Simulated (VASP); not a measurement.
## SnS₂: 7 runs along one coordinate

System: SnS₂ (P-3m1, 3 atoms in the cell).
Method: Kohn-Sham DFT of a periodic cell, PBE, VASP PAW PBE potentials, recommended, no spin polarisation (VASP 6.6.1).

The 7 runs differ only in the geometry, by an even scaling of the cell at fixed fractional positions. The structure derives from an entry of the Crystallography Open Database.

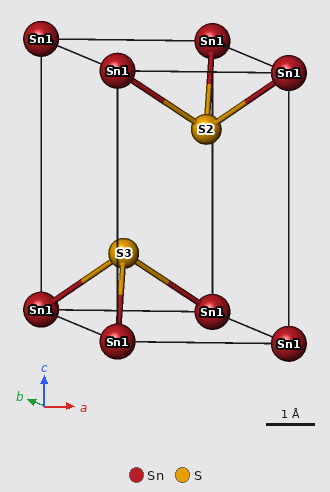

Figure 1. The structure of run 4 (ball-and-stick view of the cell of the calculation, seen slightly off an axis; atoms are numbered from 1 in the order of the input).

**INCAR of run 4**
```
SYSTEM = SnS2
PREC = Accurate
ENCUT = 520
EDIFF = 1E-7
ISMEAR = -1
SIGMA = 0.05
LREAL = .FALSE.
LASPH = .TRUE.
NELM = 100
ALGO = Normal
ISIF = 2
LWAVE = .FALSE.
LCHARG = .TRUE.
GGA = PE
LELF = .TRUE.
LVHAR = .TRUE.
NBANDS = 20
```

**KPOINTS of run 4**
```
regular mesh
0
G
  8 8 5
  0 0 0
```

**POSCAR of run 4**
```
SnS2
1.0
    3.6390000000      0.0000000000      0.0000000000
   -1.8195000000      3.1514664444      0.0000000000
    0.0000000000      0.0000000000      5.8680000000
Sn S
1 2
Direct
    0.0000000000      0.0000000000      0.0000000000
    0.6666666667      0.3333333333      0.7500000000
    0.3333333333      0.6666666667      0.2500000000
```

Command:
```bash
cat potpaw_PBE.64/Sn_d/POTCAR potpaw_PBE.64/S/POTCAR > POTCAR
mpirun -np 1 vasp_std > vasp.out
```

Run 6 has the same physical settings and fractional positions; its lattice vectors (Å) are:
```
   3.686887    0.000000    0.000000
  -1.843444    3.192938    0.000000
   0.000000    0.000000    5.945219
```

**Results, with one run withheld**

```tsv
run	volume per atom (Å³)	free energy per atom, from the lowest run given (meV)	pressure (GPa)	gap on the mesh (eV)
1	21.086	75.84	10.63	1.62
2	21.535	49.32	8.23	1.57
3	21.983	29.18	6.08	1.52
4	22.432	14.73	4.16	1.48
5	22.880	5.39	2.43	1.43
6	23.329	?	?	?
7	23.778	0.00	−0.51	1.34
```

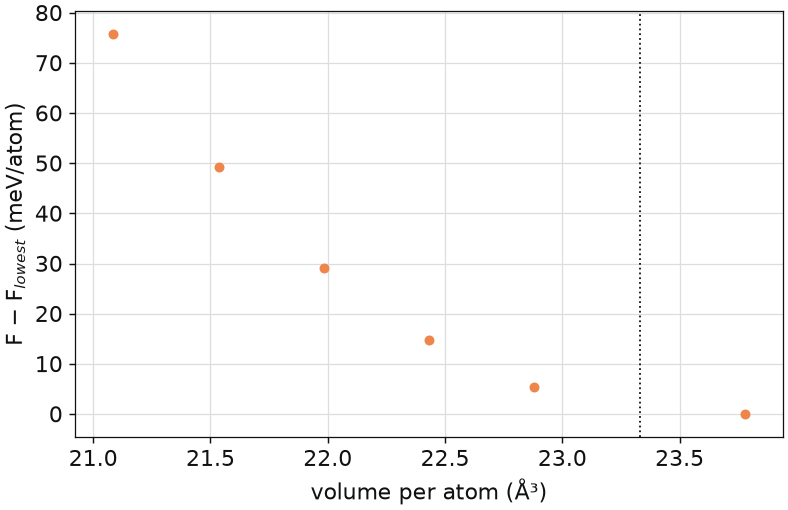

Figure 2. Free energy per atom of the runs given; the dotted line marks run 6.

What should run 6 give?

A cubic polynomial in V^(−2/3) (the Birch–Murnaghan form), fitted to the 6 runs given, misses them by at most 0.01 meV per atom. With x = V^(−2/3) − 0.12640 Å⁻², it reads F = 19.86 + 8177.5 x + 8.43e+05 x² + 2.1316e+06 x³ (meV per atom). At run 6 it gives 0.63 meV per atom, and the run itself gives 0.64. The slope of the fit gives a pressure −dF/dV of 0.94 GPa there, and the run prints 0.88 GPa. The two needn't agree exactly: the fit is approximate, and the printed stress carries an error of its own. The fit has its minimum at 23.625 Å³ per atom, where V d²F/dV² gives 72.2 GPa. Cell shape and fractional positions are held, so this is the stiffness under even scaling; the relaxed bulk modulus wasn't computed and can be far lower in a crystal of layers, chains or molecules like this one. The gap on the mesh goes, without turning, from 1.62 eV in run 1 to 1.34 eV in run 7; run 6 has 1.39 eV. These are gaps of this functional on this mesh, which can miss the band edges; they aren't the measured gap.

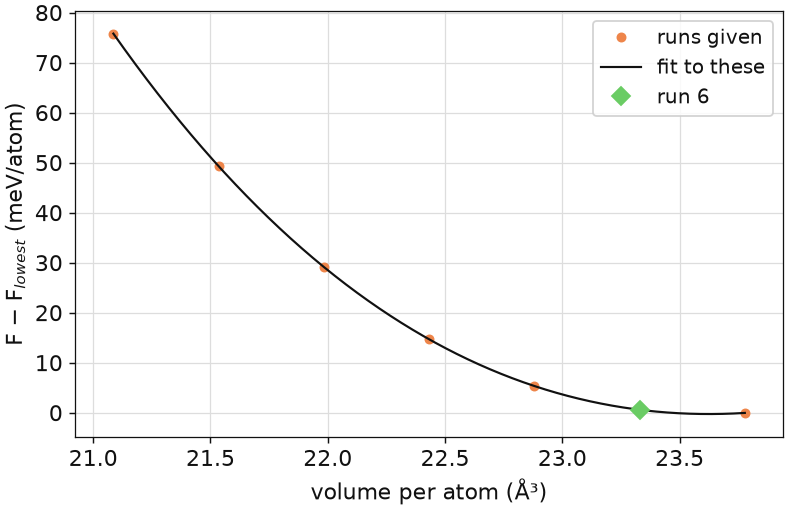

Figure 3. The fit and the withheld run.

**OSZICAR and lines of OUTCAR (run 6)**
```
N       E                     dE             d eps       ncg     rms          rms(c)
DAV:   1     0.211634268223E+03    0.21163E+03   -0.12301E+04  1648   0.154E+03
DAV:   2     0.115769691651E+02   -0.20006E+03   -0.19237E+03  1724   0.404E+02
DAV:   3    -0.127453781132E+02   -0.24322E+02   -0.23791E+02  1988   0.118E+02
DAV:   4    -0.136543689586E+02   -0.90899E+00   -0.90724E+00  1896   0.243E+01
DAV:   5    -0.136822095789E+02   -0.27841E-01   -0.27838E-01  2356   0.430E+00    0.835E+00
DAV:   6    -0.132018078125E+02    0.48040E+00   -0.10126E+00  2392   0.105E+01    0.604E+00
DAV:   7    -0.131806009130E+02    0.21207E-01   -0.26944E-01  1948   0.315E+00    0.210E+00
DAV:   8    -0.131804607394E+02    0.14017E-03   -0.25276E-02  2168   0.149E+00    0.605E-01
DAV:   9    -0.131808734860E+02   -0.41275E-03   -0.27913E-03  1916   0.400E-01    0.155E-01
DAV:  10    -0.131808737909E+02   -0.30486E-06   -0.35982E-04  2020   0.124E-01    0.714E-02
DAV:  11    -0.131809275151E+02   -0.53724E-04   -0.81814E-05  1824   0.551E-02    0.269E-02
DAV:  12    -0.131809265662E+02    0.94894E-06   -0.36288E-06  2084   0.126E-02    0.144E-02
DAV:  13    -0.131809285470E+02   -0.19808E-05   -0.36650E-06  1808   0.136E-02    0.579E-03
DAV:  14    -0.131809285482E+02   -0.12892E-08   -0.83847E-08  1628   0.216E-03
   1 F= -.13180929E+02 E0= -.13180928E+02  d E =-.994814E-07
[... from OUTCAR:]
  free energy    TOTEN  =       -13.18092855 eV
  energy without entropy =      -13.18092845  energy(sigma->0) =      -13.18092850
 E-fermi :   5.0549     XC(G=0):  -9.4803     alpha+bet :-11.0129
  free  energy   TOTEN  =       -13.1809285482 eV
  energy  without entropy=      -13.1809284488  energy(sigma->0) =      -13.18092850
```

Wall times with 3 atoms in the input: PBE single point, 35 s; PBE equation of state (6 runs), 38 to 53 s each. They ran on one MPI rank of Intel Xeon Platinum 8488C (Sapphire Rapids). The times give a sense of scale, and aren't a controlled comparison. The hosts were shared with other jobs, which can slow a run.
